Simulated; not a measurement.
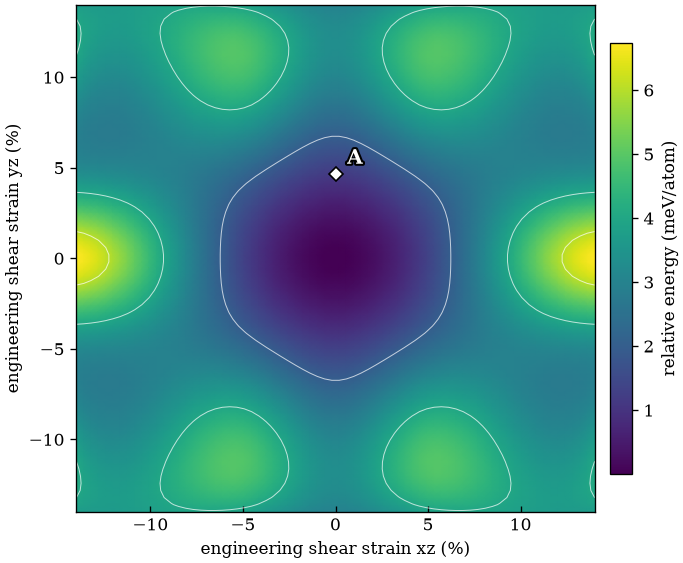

WS₂ (P6_3/mmc, No. 194; 6 atoms in the cell). The energy is mapped over two homogeneous strains (x along [1 0 0], y along [1 2 0], z along [0 0 1] of the conventional cell). The first coordinate is: engineering shear strain xz; the second: engineering shear strain yz. Relaxed at each point: the atoms inside the fixed cell. The grid has 7 × 7 points; 16 points were computed and 33 follow by symmetry. Points are written as (first, second). Energies: meV/atom, counted from the lowest grid point. Theory: DFT PBEsol, scalar-relativistic, plane waves, PAW. Settings: cutoff 420 eV, k-mesh 12×12×2 in the order of the run's cell vectors, gaussian smearing 0.05 eV, no spin polarisation.

The picture shows a smooth colour map with a few white contour lines, the point A. Between grid points the surface is interpolated.

> Is A at rest? If not, where is it pushed?

A, at (0.0 %, 4.7 %), is not a stationary point. The computed force is nearly zero along engineering shear strain xz and 0.46 meV/atom for each 1 % towards smaller values of engineering shear strain yz.

PAW datasets: the set soft_1.

The run behind this (6 atoms in its input) took 48 min on 2 threads of Arm Neoverse N1. Launch command: `dft run input.yaml --threads 2 --pin off --max-ram 4096MiB --backend cpu --events-out ev --progress --plain --runs-dir out`. The host was shared, so the time is rough. The program was a development build.
